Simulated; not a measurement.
System: Si₂W, space group P6_222 (No. 180).

Starting cell:
```
CELL_PARAMETERS angstrom
4.57609 0.00000 0.00000
-2.28804 3.96301 0.00000
0.00000 0.00000 6.60331
ATOMIC_POSITIONS crystal
Si 0.83618 0.67236 0.50000
Si 0.16382 0.83618 0.83333
Si 0.67236 0.83618 0.16667
Si 0.16382 0.32764 0.50000
Si 0.83618 0.16382 0.83333
Si 0.32764 0.16382 0.16667
W 0.00000 0.50000 0.16667
W 0.50000 0.50000 0.83333
W 0.50000 0.00000 0.50000
```

Displacement pattern for amplitude 1 (x, y, z for each atom, in the order of the cell):
```json
{"atom": "Si1", "x": "0.95", "y": "0.00", "z": "-0.31"}
{"atom": "Si2", "x": "-0.48", "y": "-0.82", "z": "0.31"}
{"atom": "Si3", "x": "-0.48", "y": "0.82", "z": "0.31"}
{"atom": "Si4", "x": "0.95", "y": "0.00", "z": "0.31"}
{"atom": "Si5", "x": "-0.48", "y": "-0.82", "z": "-0.31"}
{"atom": "Si6", "x": "-0.48", "y": "0.82", "z": "-0.31"}
{"atom": "W7", "x": "0.06", "y": "-0.10", "z": "0.00"}
{"atom": "W8", "x": "0.06", "y": "0.10", "z": "0.00"}
{"atom": "W9", "x": "-0.11", "y": "0.00", "z": "0.00"}
```

Method: a normal mode of the cell frozen into a crystal at growing amplitude, by plane-wave density functional theory with PAW datasets, free energies less that of the undisturbed cell, pressure positive in compression; scalar-relativistic. Level: PBEsol, no spin polarisation.

| setting | value |
| --- | --- |
| wave cutoff | 420 eV |
| k mesh | 12×12×6 |
| occupations | Gaussian |
| smearing width | 0.15 eV |
| k shift | (0, 0, 0) (mesh steps) |
| start | relaxed |

The points at mode amplitude −0.15, −0.05, 0.1 and 0.2 follow from computed ones by symmetry.

What does the calculation give for the energy change, force along the mode and pressure against mode amplitude? The mode amplitude takes the values −0.200, −0.150, −0.100, −0.050, 0.000, 0.025, 0.050, 0.075, 0.100, 0.125, 0.150, 0.175, 0.200 Å.

The energy rises on both sides of the starting structure, which is therefore the lowest of these points. The energy change is 1122.7 meV/cell at mode amplitude −0.200 Å and 1122.7 meV/cell at 0.200 Å; the lowest computed point is at mode amplitude 0.000 Å (0.0 meV/cell), in a single well. The force along the mode falls from 11.6 eV/Å at mode amplitude −0.200 Å to −11.6 eV/Å at 0.200 Å, and changes sign near 0.000 Å. The pressure goes from 5.541 GPa at mode amplitude −0.200 Å to 5.541 GPa at 0.200 Å, not monotonically, with a low of −0.010 GPa at 0.000 Å.

```
mode amplitude, largest move (Å)  energy change (meV/cell)  force along the mode (eV/Å)  pressure (GPa)
                          -0.200                    1122.7                         11.6           5.541
                          -0.150                     621.9                          8.5           3.111
                          -0.100                     273.3                          5.5           1.377
                          -0.050                      67.9                          2.7           0.336
                           0.000                       0.0                          0.0          -0.010
                           0.025                      16.9                         -1.4           0.076
                           0.050                      67.9                         -2.7           0.336
                           0.075                     153.1                         -4.1           0.770
                           0.100                     273.3                         -5.5           1.377
                           0.125                     429.2                         -7.0           2.157
                           0.150                     621.9                         -8.5           3.111
                           0.175                     852.6                        -10.0           4.239
                           0.200                    1122.7                        -11.6           5.541
```

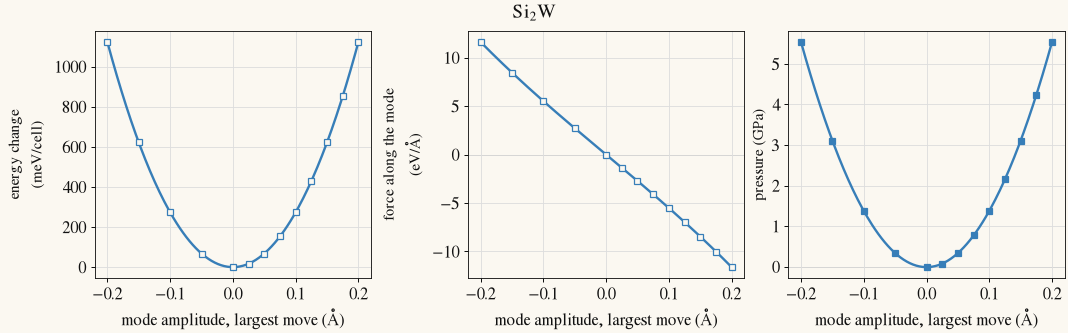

Run times: 9 of the runs behind this (PBEsol single point; inputs of 9 atoms) took 5.9 to 12 s of wall time each (median 6 s), on 2 threads of AMD EPYC 9R45 (Zen 5) or Intel Xeon Platinum 8175M (Skylake/Cascade Lake). Launch command: `dft run input.yaml --threads 2 --pin off --max-ram 5120MiB --backend cpu --events-out ev --progress --plain --runs-dir out`. The hosts were shared, and the program was a development build.
